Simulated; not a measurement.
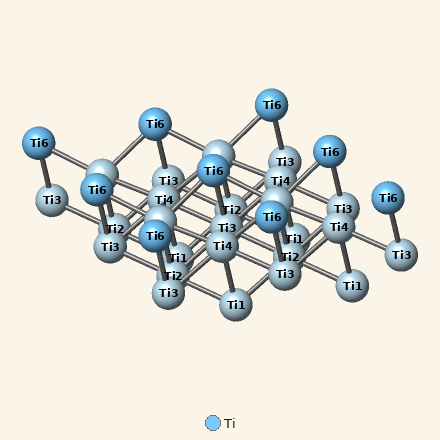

The system is CO on a Ti(111) slab cut from the Im-3m phase, its upper half relaxed before the scan (6 atoms of substrate and one adsorbate in a 1 × 1 cell); the picture shows it without the atoms that are moved over the map. CO (O end down) is moved over the surface cell at a fixed height above a rigid substrate; the origin of the map has the adsorbate above Ti6; the height is held at 3.20 Å. Places are given modulo a cell vector. The map is drawn in real space over the plane of the surface. The scan uses a 9 × 9 grid; 19 points were computed and 62 follow by symmetry. Energies are in meV, from the lowest grid point. With one adsorbate in each 1 × 1 cell, its nearest image is 4.5 Å away, so neighbouring adsorbates interact. At a fixed height the lowest place need not be the adsorption site. The runs have no spin polarisation; a magnetic state may lie lower. Computed with DFT PBE+D3(BJ), scalar-relativistic, plane waves, PAW. Settings: cutoff 420 eV, k-mesh 6×6×1, gaussian smearing 0.1 eV, no spin polarisation.

Range: position of O7 along the first surface vector from 0.000 to 0.889; position of O7 along the second surface vector from 0.000 to 0.889.

What will the energy surface look like?

The lowest grid point is at the top site over a surface Ti atom, (0/9, 0/9) of the cell vectors. It is the only kind of minimum in the scanned range. The highest grid point, a threefold hollow over a second-layer Ti atom, (3/9, 6/9) of the cell vectors, lies 81 meV above the lowest. On the interpolated surface the easiest way out of the lowest well to its copy in the next cell or period passes a barrier of about 69 meV.

```
second ↓, first →  0/9  1/9  2/9  3/9  4/9  5/9  6/9  7/9  8/9
              8/9    9   25   49   68   74   68   49   25    9
              7/9   31   49   67   78   78   67   49   31   24
              6/9   55   68   78   81   78   68   55   45   45
              5/9   69   74   78   78   74   69   63   60   63
              4/9   69   68   67   68   69   69   69   69   69
              3/9   55   49   49   55   63   69   71   69   63
              2/9   31   25   31   45   60   69   69   60   45
              1/9    9    9   24   45   63   69   63   45   24
              0/9    0    9   31   55   69   69   55   31    9
```

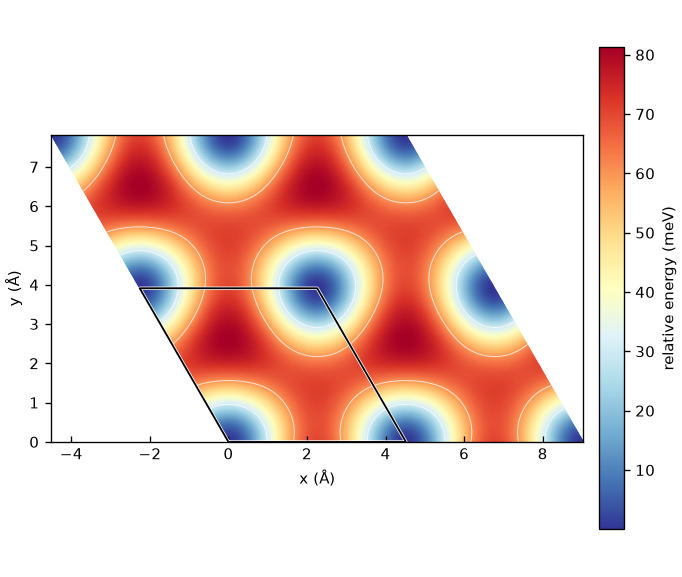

Drawn: a smooth colour map with a few white contour lines, the outline of one cell of the 2 × 2 shown. Between grid points the surface is interpolated.

Each point was launched as `dft run input.yaml --threads 1 --pin off --max-ram 3072MiB --backend cpu --events-out ev --progress --plain --runs-dir out`. The whole map (19 points run) took 6.2 min on 1 thread of AMD EPYC 9R45 96-Core Processor (Zen 5), with other jobs on the host.

PAW datasets: the set soft_1.
